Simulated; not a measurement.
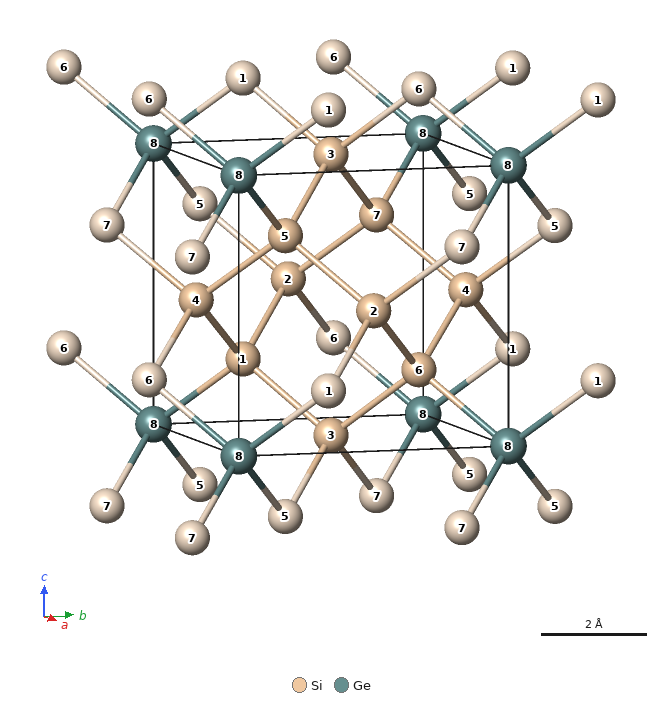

Fig. 1: The input geometry (ball-and-stick view of the cell of the calculation, seen slightly off an axis; neighbours outside the cell are drawn fainter; atoms are numbered from 1 in the order of the input). An atom can appear more than once, as a periodic image. Near neighbours in the periodic cell (some may lie outside the picture): Si has 1 Ge at 2.38 Å and 3 Si at 2.35 Å; Si has 4 Si at 2.35 Å; Ge has 4 Si at 2.38 Å.

## GeSi7: geometry relaxation

System: GeSi7 (8 atoms in the cell).
Method: DFT r2SCAN, scalar-relativistic, plane waves, PAW, no spin polarisation.

The structure derives from a Materials Project entry. It belongs to a series of runs on one base structure; here: relaxed at 2 GPa. Figures and captions count atoms from 1; the log counts them from 0 in places.

### Log
```
Engine: dft, x86_64-unknown-linux-gnu
Pseudopotentials: kind: paw
Pseudopotential: Si, paw, valence charge 4, recommended cutoff 500 eV (meta_gga), Si.paw
Pseudopotential: Ge, paw, valence charge 14, recommended cutoff 500 eV (meta_gga), Ge.paw
Functional definition: r2SCAN
  parameter k0 = 0.174
  parameter k1 = 0.065
  parameter a1 = 4.9479
  exchange = r2scan_x(k0 = k0, k1 = k1, a1 = a1)
  correlation = r2scan_c
Crystal: 8 atoms, lattice volume = 160.412 Å³
Basis set: ecut = 500 eV, 4067 PW (Γ), exchange–correlation on 160×160×160 points (64 copies of the dense FFT grid, shifted against one another)
Bands: 29, of which v1, the nominal top of the filled ones, is band 21 counted from 1 (20 counted from 0)
Symmetry: 24 space group operations
Space group: P-43m (ITA 215), of the structure as read, at distance tolerance 5.4e-5 Å
k-points: 35 of 512 (time reversal used)
Non-local potential: Si, projectors of the file, l = 0: 2, l = 1: 2, l = 2: 2
Non-local potential: Ge, projectors of the file, l = 0: 2, l = 1: 2, l = 2: 3, l = 3: 1
PAW form: soft (Blöchl's): semilocal exchange-correlation on the pseudo side does not see the compensation charge
PAW frozen core: Si, regenerated for the run's functional (the file was generated under x = pbe(κ = 0.804, μ = 0.2195149727645171), c = pbe(β = 0.06672455060314922))
PAW frozen core: Ge, regenerated for the run's functional (the file was generated under x = pbe(κ = 0.804, μ = 0.2195149727645171), c = pbe(β = 0.06672455060314922))
PAW one-centre angular grid: Si, 302 points (default); XC on 160 Gauss nodes
PAW one-centre angular grid: Ge, 590 points (default); XC on 160 Gauss nodes
Initial density: superposition of atomic densities (neutral atoms: chi_scale 0, normalization atom), corrected by the library's trained network
Initial wavefunctions: pseudopotential atomic-orbital guess
Functional: x = r2scan, c = r2scan; τ floored in thin density (d = 2e-4 eV/Å³)
SCF iter   1: F=—  HF=-8776.266320 eV  |F-HF|=—  |Δ(HF+E_count)|=         —  Δρ=4.00e-3  dr2=2.70e-2  dr2_τ=4.74e-2  ethr=1.77e-3  ⟨swp⟩=8.0  Hψ=5407  notcnv=0  defer=1
preconditioner: auto → Resta (q_TF=auto, 2.182 Å⁻¹)  ε∞=4.8  [insulator: Δε(μ)=0.526 eV  Ē_g=8.527 eV  σ=0.020 eV  W_gap=1.00  n_scr=26 (ndim 8)  ℏωp=16.6 eV  f_vac=0.000  D(μ)=0.00/eV (n_scr^D=0)  ε∞_Penn≈4.8]
SCF iter   2: F=—  HF=-8776.324051 eV  |F-HF|=—  |Δ(HF+E_count)|=   5.77e-2  Δρ=2.16e-3  dr2=6.00e-3  dr2_τ=4.25e-5  ethr=6.43e-5  ⟨swp⟩=3.0  Hψ=2344  notcnv=0  defer=105
SCF iter   3: F=—  HF=-8776.323215 eV  |F-HF|=—  |Δ(HF+E_count)|=   8.36e-4  Δρ=1.16e-3  dr2=1.58e-3  dr2_τ=1.40e-5  ethr=1.43e-5  ⟨swp⟩=2.0  Hψ=1085  notcnv=0  defer=105
SCF iter   4: F=—  HF=-8776.322943 eV  |F-HF|=—  |Δ(HF+E_count)|=   2.72e-4  Δρ=1.00e-4  dr2=1.33e-5  dr2_τ=2.56e-7  ethr=3.77e-6  ⟨swp⟩=2.6  Hψ=1364  notcnv=0  defer=105
SCF iter   5: F=—  HF=-8776.322944 eV  |F-HF|=—  |Δ(HF+E_count)|=   1.03e-6  Δρ=2.46e-5  dr2=1.07e-6  dr2_τ=9.97e-9  ethr=3.16e-8  ⟨swp⟩=2.0  Hψ=1615  notcnv=0  defer=105
SCF iter   6: F=-8776.322944 eV  HF=-8776.322944 eV  |F-HF|=6.58e-9  |Δ(HF+E_count)|=   3.14e-7  Δρ=4.17e-6  dr2=4.19e-8  dr2_τ=4.28e-10  ethr=2.38e-10  ⟨swp⟩=10.5  Hψ=5175  notcnv=0
SCF 1 converged in 6 iterations: F = -8776.322944 eV  dr2 = 4.19e-8
  greatest PAW one-centre occupation: 0.998 electrons in one spin orbital (limit 2), on the Ge atom at site 7 (counted from 0), in its partial waves of l = 2
relax step   1: F+E_penalty+E_count = -8776.32294423 eV  Δ(F+E_penalty+E_count) = +0.000e0 eV  max|allowed force component| = 2.530e-4 eV/Å  Δτ_max = 0.0000 Å  P = +1.886 GPa  Ω = 160.412 Å³  (6 SCF iters, dr2 threshold 1.00e-7 eV, accepted)
Crystal: 8 atoms, lattice volume = 160.256 Å³
Initial density: handed on by an earlier stage of this run
Initial wavefunctions: those handed on with the density
iter 1 solved again at ethr=1.49e-8 eV; its pass at ethr=3.10e-3 eV (dr2=6.25e-6 eV) is discarded
SCF iter   1: F=—  HF=-8776.321058 eV  |F-HF|=—  |Δ(HF+E_count)|=         —  Δρ=5.19e-5  dr2=6.33e-6  dr2_τ=2.06e-6  ethr=1.49e-8  ⟨swp⟩=2.1  Hψ=5366  notcnv=0
preconditioner: auto → Resta (q_TF=auto, 2.183 Å⁻¹)  ε∞=4.8  [insulator: Δε(μ)=0.549 eV  Ē_g=8.518 eV  σ=0.020 eV  W_gap=1.00  n_scr=26 (ndim 8)  ℏωp=16.6 eV  f_vac=0.000  D(μ)=0.00/eV (n_scr^D=0)  ε∞_Penn≈4.8]
SCF iter   2: F=—  HF=-8776.321072 eV  |F-HF|=—  |Δ(HF+E_count)|=   1.43e-5  Δρ=3.68e-5  dr2=3.27e-6  dr2_τ=9.71e-9  ethr=1.49e-8  ⟨swp⟩=2.2  Hψ=1451  notcnv=0
SCF iter   3: F=—  HF=-8776.321072 eV  |F-HF|=—  |Δ(HF+E_count)|=   3.09e-7  Δρ=1.06e-5  dr2=1.93e-7  dr2_τ=2.18e-9  ethr=7.79e-9  ⟨swp⟩=2.1  Hψ=1481  notcnv=0
SCF iter   4: F=-8776.321072 eV  HF=-8776.321072 eV  |F-HF|=1.78e-10  |Δ(HF+E_count)|=   9.99e-9  Δρ=3.01e-6  dr2=8.39e-9  dr2_τ=9.68e-11  ethr=7.78e-11  ⟨swp⟩=3.0  Hψ=4195  notcnv=0
SCF 2 converged in 4 iterations: F = -8776.321072 eV  dr2 = 8.39e-9
relax step   2: F+E_penalty+E_count = -8776.32107189 eV  Δ(F+E_penalty+E_count) = +1.872e-3 eV  max|allowed force component| = 3.262e-4 eV/Å  Δτ_max = 0.0000 Å  P = +1.985 GPa  Ω = 160.256 Å³  energy of the carried Pulay correction = +1.354e-5 eV  (4 SCF iters, dr2 threshold 3.27e-8 eV, accepted)
Initial wavefunctions: pseudopotential atomic-orbital guess (no wavefunctions were taken with the density)
iter 1 solved again at ethr=1.80e-7 eV; its pass at ethr=3.10e-3 eV (dr2=7.56e-5 eV) is discarded
SCF iter   1: F=—  HF=-8776.321064 eV  |F-HF|=—  |Δ(HF+E_count)|=         —  Δρ=3.36e-6  dr2=9.83e-9  dr2_τ=2.15e-10  ethr=1.80e-7  ⟨swp⟩=3.3  Hψ=8112  notcnv=0
eigensolver tolerance schedule: the retry pair's looser diagonalisation over-reported the residual by 7687.27 of it (diagonalisation noise at 0.81 of the residual, at the tolerance the schedule requests for it); recorded, not acted on — ethr = c·dr2/N_el stays at c = 1.0e-1
SCF iter   2: F=—  HF=-8776.321059 eV  |F-HF|=—  |Δ(HF+E_count)|=   4.59e-6  Δρ=1.63e-6  dr2=3.06e-9  dr2_τ=6.60e-11  ethr=2.34e-11  ⟨swp⟩=3.0  Hψ=2310  notcnv=0
SCF iter   3: F=—  HF=-8776.321059 eV  |F-HF|=—  |Δ(HF+E_count)|=   1.12e-9  Δρ=1.01e-6  dr2=1.03e-9  dr2_τ=1.34e-11  ethr=7.28e-12  ⟨swp⟩=2.0  Hψ=1288  notcnv=0
SCF iter   4: F=-8776.321059 eV  HF=-8776.321059 eV  |F-HF|=1.09e-11  |Δ(HF+E_count)|=  7.95e-10  Δρ=1.19e-7  dr2=1.61e-11  dr2_τ=6.91e-13  ethr=1.00e-12  ⟨swp⟩=3.0  Hψ=3723  notcnv=0
SCF 3 converged in 4 iterations: F = -8776.321059 eV  dr2 = 1.61e-11
relax step   3: F+E_penalty+E_count = -8776.32105938 eV  Δ(F+E_penalty+E_count) = +1.252e-5 eV  max|allowed force component| = 3.309e-4 eV/Å  Δτ_max = 0.0000 Å  P = +1.985 GPa  Ω = 160.256 Å³  stress off target by 1.50e-2 GPa  SCF on the basis re-selected at this cell (its energy is not comparable with the rows above)  (4 SCF iters)
```

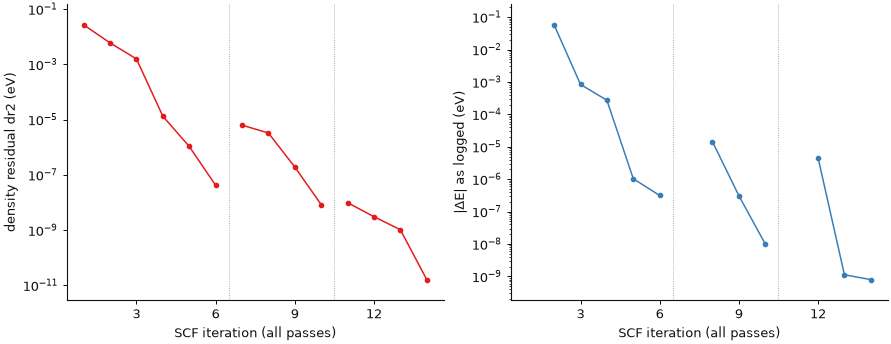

Fig. 2: Convergence of the self-consistent field: density residual dr2 and size of the energy change against the SCF iteration. The dotted lines part the SCF passes of the relaxation: geometry steps, rejected trials and re-solves on a re-selected basis. The passes take 6, 4 and 4 iterations.

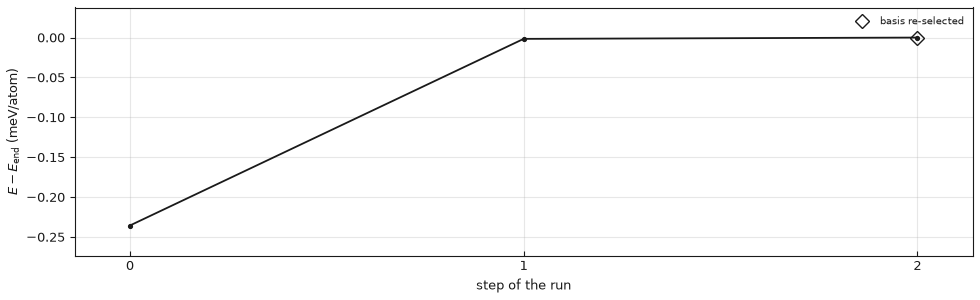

Fig. 3: Progress of the relaxation, step by step (the first geometry is step 0 here and step 1 in the log). No atom moves by more than 0.005 Å relative to the cell. The volume changes by −0.1 %, with a = b = c 5.433 → 5.432 Å (0.0 %). The space group stays P-43m (No. 215). The energy rises by 0.2 meV per atom in 1 geometry step. The largest force component goes from 0.00025 to 0.00033 eV/Å. Pressure: 1.89 GPa at the start and 1.98 GPa at the end. A last SCF at the same geometry on a re-selected plane-wave basis shifts the energy by +0.0 meV per atom.

```
basis re-selected at this cell: Δ(F+E_penalty+E_count) = +1.252e-5 eV, ΔP = -0.000 GPa vs the last step (what re-selecting the basis moved, of the pressure what is left beyond the Pulay correction that the steps carried, after the strain that the cell walked since its last selection, with what the two solves' SCF thresholds leave and, on support functions, any second-order correction that the steps lacked; it is no measure of the basis error at this ecutwfc). This SCF's stress stands 1.50e-2 GPa from its target on what of the cell is left free (relax.cell.stress_tol is 8.00e-2 GPa) and its largest allowed force component is 3.31e-4 eV/Å (relax.f_tol is 8.00e-3 eV/Å): within both
SCF converged after 4 iterations
Free energy (F): -8776.321059 eV
Harris-Foulkes:  -8776.321059 eV  (|F-HF|=1.09e-11)
Internal energy: -8776.321059 eV  (E = F + TS)
E sigma→0 (E₀):  -8776.321059 eV
Fermi energy:    6.903713 eV
--- Per-component energies (eV) ---
  E_band       = -141.896906
  E_kinetic    = 396.693697
  E_local      = -3203.821041  (includes V_loc(G=0)·N_el)
  E_nonlocal   = 596.330706
  E_hartree    = 1406.798735
  E_xc         = -431.030145
  E_vxc        = -418.005180  (∫ρ·V_xc dr)
  E_paw        = -5671.288761  (= ΣΔE_a)
  E_vpaw       = -344.181357  (= ΣTr[D̂ρ^β])
  E_aug_tail   = 0.000041  (compensation charges beyond the density's cutoff)
  E_vtau       = 17.488683  (kinetic-family band-sum trace: ∫τ·v_τ [+ j·A + Jᵃ·Aᵃ] dr)
  E_ewald      = -1868.383493
  E_core_change = -1.620797  (= ΣΔE_core)
  E_smearing   = -0.000000  (= −TS)
  E_closure    = -0.000000  (closes the sum)
  Σ components = -8776.321059   (vs F -8776.321059, Δ=0.00e0)
--- Forces (eV/Å), atoms counted from 1 ---
  atom   1  Si     0.00033088     0.00033088     0.00033088
  atom   2  Si    -0.00000000    -0.00000000    -0.00000000
  atom   3  Si    -0.00000000     0.00000000    -0.00000000
  atom   4  Si    -0.00000000     0.00000000    -0.00000000
  atom   5  Si    -0.00033088     0.00033088    -0.00033088
  atom   6  Si    -0.00033088    -0.00033088     0.00033088
  atom   7  Si     0.00033088    -0.00033088    -0.00033088
  atom   8  Ge    -0.00000000     0.00000000    -0.00000000
  max |Σ_I F_I| component: 7.41e-17 eV/Å
--- Stress (GPa, compression-positive) ---
        1.984970      -0.000000       0.000000
       -0.000000       1.984970       0.000000
        0.000000       0.000000       1.984970
  P = ⅓ Tr σ = 1.9850 GPa (19.850 kbar)
--- Band table (eV; the first three rows and the last of 35) ---
  k-point 0: bands = ["-18.1036", "-18.1036", "-18.1036", "-18.0716", "-18.0716", "-6.1265", "-2.1953", "-1.6369", "-1.6369", "-1.6123", "-1.6123", "-1.6123", "3.5182", "3.5182", "3.5182", "3.5659", "3.5659", "3.5659", "6.6286", "6.6286", "6.6286", "7.1780", "7.5753", "7.5753", "7.5753", "7.6452", "7.6452", "9.3883", "9.3883"]
  k-point 1: bands = ["-18.1036", "-18.1036", "-18.1036", "-18.0716", "-18.0716", "-6.0546", "-2.7547", "-1.9607", "-1.6151", "-1.5880", "-1.5880", "-0.6197", "3.3462", "3.3529", "3.3529", "3.3679", "3.6108", "3.6108", "6.1884", "6.3486", "6.3486", "7.3110", "7.6937", "7.9368", "7.9368", "7.9691", "7.9995", "9.2294", "9.7672"]
  k-point 2: bands = ["-18.1037", "-18.1037", "-18.1036", "-18.0716", "-18.0715", "-5.8400", "-3.5987", "-1.9276", "-1.5603", "-1.5268", "-1.5268", "0.5049", "2.9696", "2.9696", "2.9710", "2.9888", "3.8082", "3.8082", "5.2234", "5.7617", "5.7617", "7.3922", "8.3344", "8.7321", "8.8684", "8.8684", "8.8859", "8.9102", "10.6306"]
  k-point 34: bands = ["-18.1038", "-18.1038", "-18.1038", "-18.0713", "-18.0713", "-4.0015", "-3.5482", "-3.5482", "-3.5482", "-0.9890", "-0.7088", "-0.7088", "-0.7088", "5.2065", "5.2065", "5.2592", "5.2592", "5.2592", "5.4409", "5.4409", "5.4409", "8.0303", "8.5103", "8.5103", "8.5103", "10.0892", "10.0892", "10.0892", "10.2616"]
--- Relaxed structure (2 steps of the walk, 2 accepted, 1 SCFs on fresh bases) ---
  F+E_penalty+E_count = -8776.32105938 eV   max|allowed force component| = 3.309e-4 eV/Å   (the final SCF, on the basis selected at the relaxed cell)
  cell:  # Å, volume = 160.2562 Å³
    - [5.431731871363354, 2.246918268451775e-34, 0.0]
    - [2.246918268451775e-34, 5.431731871363354, -1.0271626370065257e-33]
    - [0.0, -8.9876730738071e-34, 5.431731871363354]
  atoms:
    - { symbol: Si, position: [0.2524296007946161, 0.2524296007946161, 0.2524296007946161] }
    - { symbol: Si, position: [-5.845912057830665e-23, 0.49999999999999994, 0.49999999999999994] }
    - { symbol: Si, position: [0.49999999999999994, 0.49999999999999994, 1.9486373526090518e-23] }
    - { symbol: Si, position: [0.49999999999999994, -3.32301627726322e-36, 0.49999999999999994] }
    - { symbol: Si, position: [0.7475703992053837, 0.2524296007946161, 0.7475703992053837] }
    - { symbol: Si, position: [0.7475703992053837, 0.7475703992053837, 0.2524296007946161] }
    - { symbol: Si, position: [0.2524296007946161, 0.7475703992053837, 0.7475703992053837] }
    - { symbol: Ge, position: [-5.845912057833027e-23, -1.8091977509544197e-35, 1.948637352608166e-23] }
```

### Trajectory as extended XYZ (Å, eV, eV/Å), 3 frames, from step=1 to step=3
```
8
Lattice="5.4335 0.0000 0.0000 0.0000 5.4335 0.0000 0.0000 0.0000 5.4335" Properties=species:S:1:pos:R:3:forces:R:3 step=1 energy=-8776.32294 pressure_GPa=1.89
Si    1.3716    1.3716    1.3716    0.0003   0.0003   0.0003
Si    0.0000    2.7167    2.7167    0.0000   0.0000   0.0000
Si    2.7167    2.7167    0.0000    0.0000   0.0000   0.0000
Si    2.7167    0.0000    2.7167    0.0000   0.0000   0.0000
Si    4.0619    1.3716    4.0619   -0.0003   0.0003  -0.0003
Si    4.0619    4.0619    1.3716   -0.0003  -0.0003   0.0003
Si    1.3716    4.0619    4.0619    0.0003  -0.0003  -0.0003
Ge    0.0000    0.0000    0.0000    0.0000   0.0000   0.0000
8
Lattice="5.4317 0.0000 0.0000 0.0000 5.4317 0.0000 0.0000 0.0000 5.4317" Properties=species:S:1:pos:R:3:forces:R:3 step=2 energy=-8776.32107 pressure_GPa=1.99
Si    1.3711    1.3711    1.3711    0.0003   0.0003   0.0003
Si    0.0000    2.7159    2.7159    0.0000   0.0000   0.0000
Si    2.7159    2.7159    0.0000    0.0000   0.0000   0.0000
Si    2.7159    0.0000    2.7159    0.0000   0.0000   0.0000
Si    4.0606    1.3711    4.0606   -0.0003   0.0003  -0.0003
Si    4.0606    4.0606    1.3711   -0.0003  -0.0003   0.0003
Si    1.3711    4.0606    4.0606    0.0003  -0.0003  -0.0003
Ge    0.0000    0.0000    0.0000    0.0000   0.0000   0.0000
8
Lattice="5.4317 0.0000 0.0000 0.0000 5.4317 0.0000 0.0000 0.0000 5.4317" Properties=species:S:1:pos:R:3:forces:R:3 step=3 energy=-8776.32106 pressure_GPa=1.98
Si    1.3711    1.3711    1.3711    0.0003   0.0003   0.0003
Si    0.0000    2.7159    2.7159    0.0000   0.0000   0.0000
Si    2.7159    2.7159    0.0000    0.0000   0.0000   0.0000
Si    2.7159    0.0000    2.7159    0.0000   0.0000   0.0000
Si    4.0606    1.3711    4.0606   -0.0003   0.0003  -0.0003
Si    4.0606    4.0606    1.3711   -0.0003  -0.0003   0.0003
Si    1.3711    4.0606    4.0606    0.0003  -0.0003  -0.0003
Ge    0.0000    0.0000    0.0000    0.0000   0.0000   0.0000
```

The run was set up as follows.

### Input
```yaml
crystal:
  lattice:
    - [5.4334952712, 0.0, 0.0]
    - [0.0, 5.4334952712, 0.0]
    - [0.0, 0.0, 5.4334952712]
  atoms:
    - { symbol: Si, position: [0.2524307582, 0.2524307582, 0.2524307582] }
    - { symbol: Si, position: [0.0, 0.5, 0.5] }
    - { symbol: Si, position: [0.5, 0.5, 0.0] }
    - { symbol: Si, position: [0.5, 0.0, 0.5] }
    - { symbol: Si, position: [0.7475692418, 0.2524307582, 0.7475692418] }
    - { symbol: Si, position: [0.7475692418, 0.7475692418, 0.2524307582] }
    - { symbol: Si, position: [0.2524307582, 0.7475692418, 0.7475692418] }
    - { symbol: Ge, position: [0.0, 0.0, 0.0] }
basis:
  ecutwfc: 500
kpoints:
  mp_grid: { grid: [8, 8, 8] }
hamiltonian:
  xc: r2scan
scf:
  occupations: { method: gaussian, width: 0.02 }
output:
  forces: true
  stress: true
  eigenvalues: true
relax:
  adjacent_minimum: "off"
  f_tol: 0.008
  max_steps: 50
  cell: { stress_tol: 0.08, p_target: 2.0 }
```

Run as:
```bash
dft run input.yaml --threads 2 --pin off --max-ram 5120MiB --backend cpu --events-out ev --progress --plain --runs-dir out
```

### Results in brief

| quantity | value |
| --- | --- |
| outcome | converged |
| space group (tolerance 0.01 Å) | P-43m (215) |
| electrons treated | 42 |
| free energy | −8776.3211 eV |
| Fermi energy | 6.904 eV |
| gap on the k-point mesh | 0.55 eV |
| pressure | 1.98 GPa |
| final volume | 160.26 Å³ |
| largest force (length of the vector) at the end | 0.001 eV/Å |
| final cell | a = 5.432 Å, b = 5.432 Å, c = 5.432 Å, α = 90.00°, β = 90.00°, γ = 90.00° |
| hardware | 2 threads of Intel Xeon (Granite Rapids), 32 GiB of memory available, shared host |
| wall time | 26 s (CPU time 50 s) |
| peak memory | 0.72 GiB |
